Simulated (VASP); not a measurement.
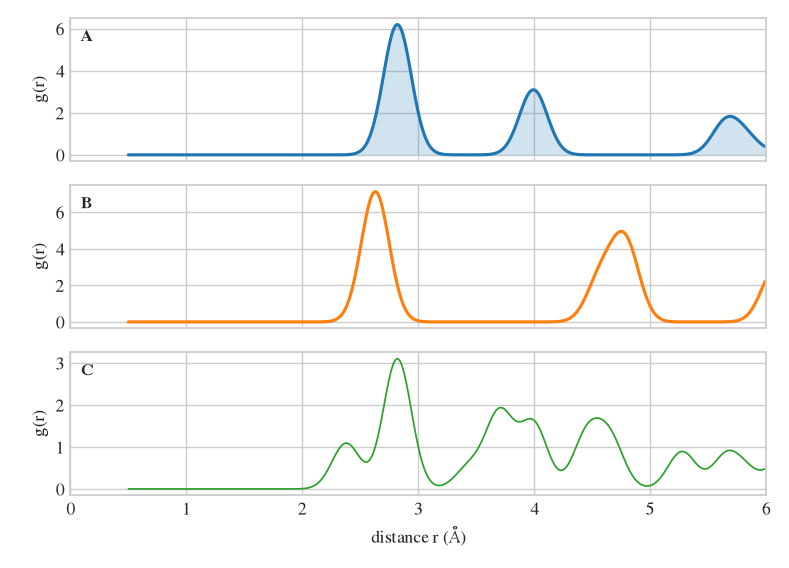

Element-resolved g(r), computed from the atomic positions of Ga2Cu, each distance broadened by a Gaussian of σ = 0.12 Å. It is based on an entry of the Crystallography Open Database, as set up for an electronic-structure calculation.

```
Ga Cu
1.0
     2.83000    0.00000    0.00000
     0.00000    2.83000    0.00000
     0.00000    0.00000    5.83900
Ga Cu
2 1
Direct
  0.50000 0.50000 0.70500
  0.50000 0.50000 0.29500
  0.00000 0.00000 0.00000
```

**Assign each lettered curve to its atom pair.**

panel A is Cu–Cu (first distance 2.83 Å); panel B is Ga–Cu (first distance 2.64 Å); panel C is Ga–Ga (first distance 2.39 Å).

**Tabulate the first and second shells, merging distances less than 0.12 Å apart and averaging over sites.**

```tsv
pair	first shell (Å)	neighbours in it	second shell (Å)	neighbours in the second
Cu–Cu	2.83	4 Cu per Cu	4.00	4
Ga–Cu	2.64	4 Cu per Ga	4.58	4
Ga–Ga	2.39	1 Ga per Ga	2.83	4
```

Time and hardware: the PBE single point behind this (3 atoms in its input) took 33 s on one MPI rank of AMD EPYC 9R45 (Zen 5). The command was `mpirun -np 1 vasp_std > vasp.out`. The host was shared, so the time is rough.
